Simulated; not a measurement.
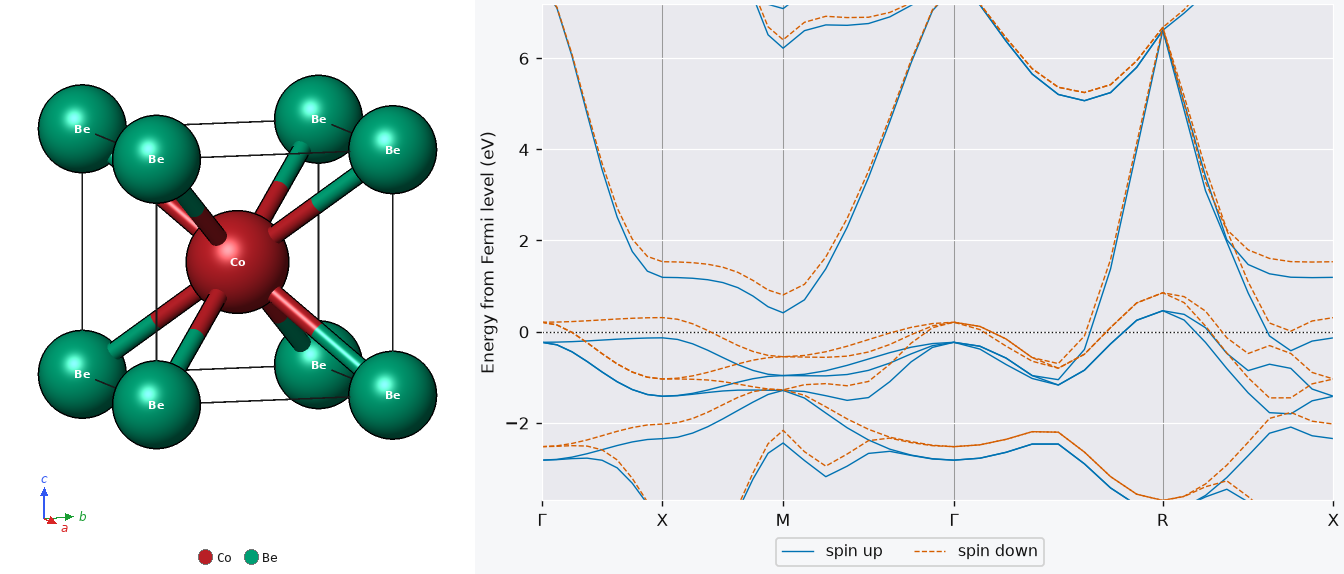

Write a caption that states what the plot shows.

Band structure of CsCl-type BeCo, space group Pm-3m, 2 atoms in the cell (cubic a = 2.606 Å), beside the structure. Computed with an electronic-structure code: LDA, all-electron LAPW, collinear spin, ferromagnetic start, no spin-orbit coupling, 10×10×10 k mesh, Fermi-Dirac smearing of 0.05 eV. Energies are counted from the Fermi level.

A metal: bands cross the Fermi level along this path. At Γ the nearest levels lie 0.24 eV below and 0.20 eV above the Fermi level.

The run ends ferromagnetic, with 0.40 μB a cell. The magnetic state is the one that this start led to; another may lie lower. The cell is at −16 GPa in this functional. Bands are joined in order of energy, so crossings between the computed points show as kinks or gaps.

Cost: the LDA band structure behind this (2 atoms in its input) needed 10 s of wall time on 2 threads of Arm Neoverse V2, with a peak memory of 0.39 GiB. The host was shared with other jobs. The program was a development build.
